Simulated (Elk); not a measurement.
**BiTe: 7 runs along one coordinate**

System: BiTe (2 atoms in the cell).
Method: Kohn-Sham DFT of a periodic cell, LDA, APW+lo converged, no spin polarisation (Elk 11.2.3 (patched build)).

The 7 runs differ only in the geometry, by an even scaling of the cell at fixed fractional positions. The structure derives from a Materials Project entry.

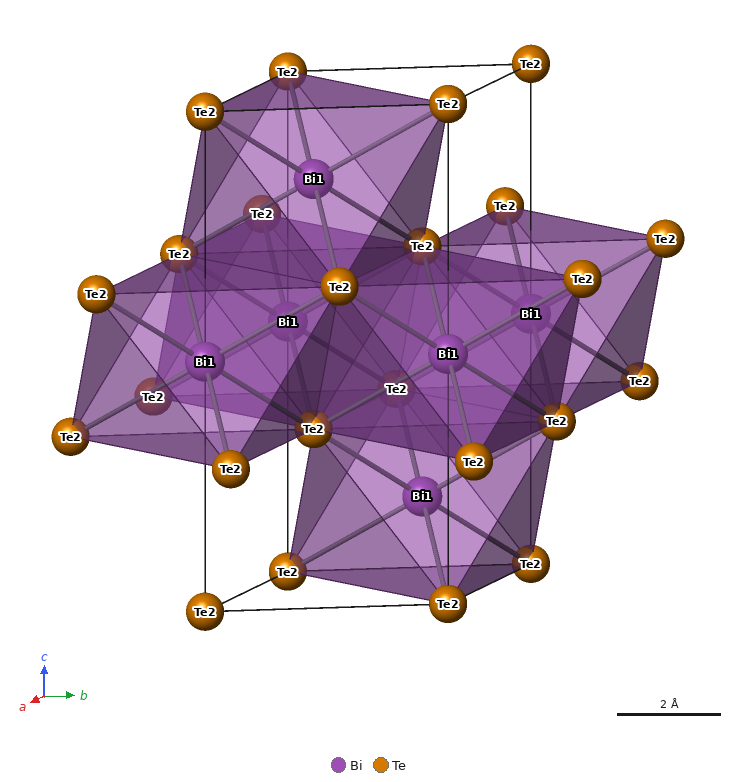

Figure 1. The structure of run 4 (polyhedral view of the cell 3 times as large as that of the calculation, set on its symmetry axes, seen slightly off an axis; polyhedra are completed across the faces of the cell; atoms are numbered from 1 in the order of the input). An atom can appear more than once, as a periodic image.

### Input of run 4
```
tasks
  0

xctype
  3

rgkmax
  10.0

gmaxvr
  20.0

lmaxapw
  10

lmaxo
  10

nrmtscf
  1.5

nxlo
  2

lorbcnd
  .true.

nempty
  8

epspot
  1e-06

epsengy
  1e-05

maxscl
  120

stype
  3

swidth
  0.001837466

tforce
  .true.

sppath
  './'

avec
  4.57825417059 2.64325627782 6.26877326943
  -4.57825417059 2.64325627782 6.26877326943
  0.00000000000 -5.28651255565 6.26877326943

atoms
  2
  'Bi.in'
  1
  0.5000000000 0.5000000000 0.5000000000   0.000 0.000 0.000
  'Te.in'
  1
  0.0000000000 0.0000000000 0.0000000000   0.000 0.000 0.000

ngridk
  7 7 7
```

Command:
```bash
OMP_NUM_THREADS=2 elk
```

Lattice vectors (Å) and fractional positions of run 4:
```
   2.422708    1.398751    3.317292
  -2.422708    1.398751    3.317292
   0.000000   -2.797502    3.317292
Bi  0.500000  0.500000  0.500000
Te  0.000000  0.000000  0.000000
```

Run 5 has the same physical settings and fractional positions; its lattice vectors (Å) are:
```
   2.438753    1.408015    3.339261
  -2.438753    1.408015    3.339261
   0.000000   -2.816029    3.339261
```

### Results, with one run withheld

```csv
run,volume per atom (Å³),"free energy per atom, from the lowest run given (meV)"
1,31.701,0.00
2,32.376,3.72
3,33.050,12.03
4,33.725,24.31
5,34.399,?
6,35.074,59.21
7,35.748,81.03
```

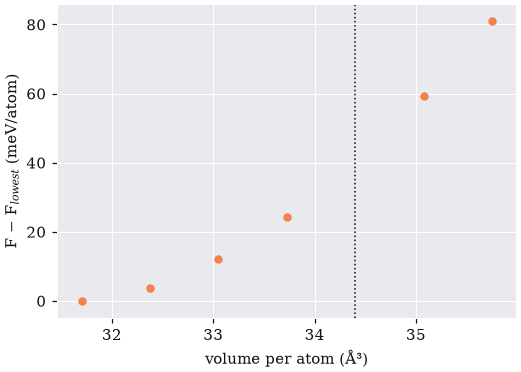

Figure 2. Free energy per atom of the runs given; the dotted line marks run 5.

Fit the runs given and predict run 5.

A cubic polynomial in V^(−2/3) (the Birch–Murnaghan form), fitted to the 6 runs given, misses them by at most 0.02 meV per atom. With x = V^(−2/3) − 0.09611 Å⁻², it reads F = 21 − 10314 x + 1.2402e+06 x² + 3.9884e+06 x³ (meV per atom). At run 5 it gives 40.17 meV per atom, and the run itself gives 40.19. The fit has no minimum inside this range.

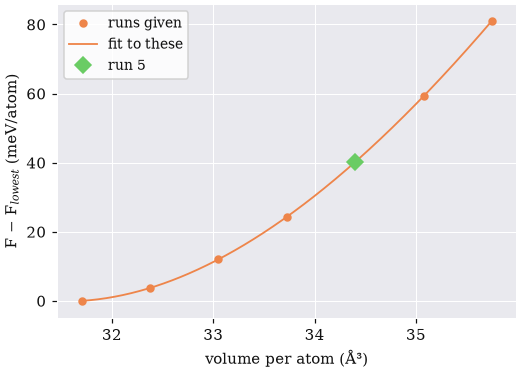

Figure 3. The fit and the withheld run.

### End of the output (run 5)
```
[...]
 core                        :    104.0000000
 valence                     :    31.00000000
 interstitial                :    4.061138393
 muffin-tins (core leakage)
  species : 1 (Bi)
   atom 1                    :    81.05756406     (  0.6712099415E-03)
  species : 2 (Te)
   atom 1                    :    49.88129755     (  0.4045376548E-03)
 total in muffin-tins        :    130.9388616
 total calculated charge     :    134.9989272
 total charge                :    135.0000000
 error                       :   0.1072807272E-02

┌──────────────────────────────┐
│ Self-consistent loop stopped │
└──────────────────────────────┘

Warning : core states of species 1 leak from the muffin-tin :   0.6712099415E-03

Warning : core states of species 2 leak from the muffin-tin :   0.4045376548E-03

Wrote STATE.OUT

Forces :
 species :    1 (Bi)
  atom :    1
   Hellmann-Feynman          :     0.00000000    0.00000000    0.00000000
   IBS                       :    -0.00000000    0.00000000   -0.00000000
   total force               :     0.00000000    0.00000000   -0.00000000
   total magnitude           :     0.00000000
 species :    2 (Te)
  atom :    1
   Hellmann-Feynman          :    -0.00000000    0.00000000    0.00000000
   IBS                       :     0.00000000    0.00000000    0.00000000
   total force               :    -0.00000000    0.00000000    0.00000000
   total magnitude           :     0.00000000
```

The program warns: core states of species 1 leak from the muffin-tin; core states of species 2 leak from the muffin-tin. Spin–orbit coupling is left out, which matters for Bi.

Timing: 7 timed runs behind this (LDA equation of state; inputs of 2 atoms) took 87 to 98 s of wall time each (median 92 s), on 2 threads of Arm Neoverse V1. The hosts were shared, so the times are rough.
